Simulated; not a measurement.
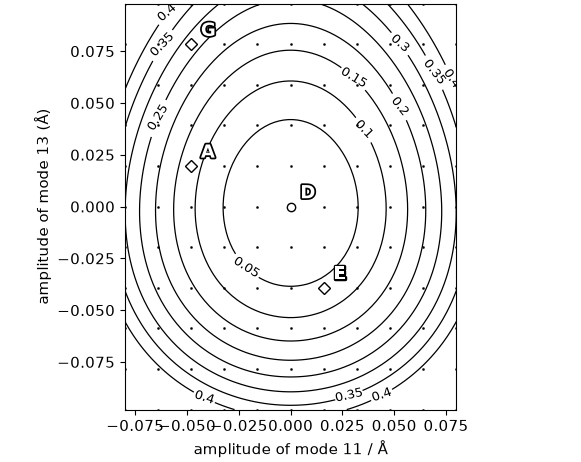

GaN (P6_3mc, No. 186; 8 atoms in the cell). 
- The energy is mapped over two normal modes frozen in (zone-centre modes of the 8-atom cell of this scan, which folds in the wave vector (0, 1/2, 0) of the primitive cell).
- Coordinates scanned: (1) amplitude of mode 11 (302 cm⁻¹), largest displacement; (2) amplitude of mode 13 (501 cm⁻¹), largest displacement.
- Nothing is relaxed (the cell and all other modes fixed).
- The grid has 11 × 11 points; 66 points were computed and 55 follow by symmetry.
- Points are written as (first, second).
- All energies are given in eV per cell relative to the lowest grid point.
- Computed with an electronic-structure code, DFT PBE, scalar-relativistic, plane waves, PAW. Settings: cutoff 520 eV, k-mesh 8×6×6 in the order of the run's cell vectors, gaussian smearing 0.05 eV, no spin polarisation.

In the figure: contour lines labelled in eV (none above 0.4), dots at the grid points, lettered points. Between grid points the surface is interpolated.

> Is E the lowest point of the computed grid?

No. E lies 0.064 eV above the lowest grid point, which is at (0.000 Å, 0.000 Å).

> Rank the lettered points by energy, lowest first.

D (0.000 eV), E (0.064 eV), A (0.121 eV), G (0.275 eV).

> What kind of point is each of A, D, E, G: minimum, saddle, maximum or slope?

A: on a slope; D: minimum; E: on a slope; G: on a slope. (In these two coordinates alone; a stationary point may lie a little off the grid point.)

PAW datasets: the set soft_1.

Time and hardware: a run of the calculation behind this (8 atoms in its input) needed 9.2 min on 4 threads of Intel Xeon Platinum 8488C (Sapphire Rapids). Command: `dft run input.yaml --threads 4 --pin off --max-ram 8192MiB --backend cpu --events-out ev --progress --plain --runs-dir out`. The host was shared, and the program was a development build.
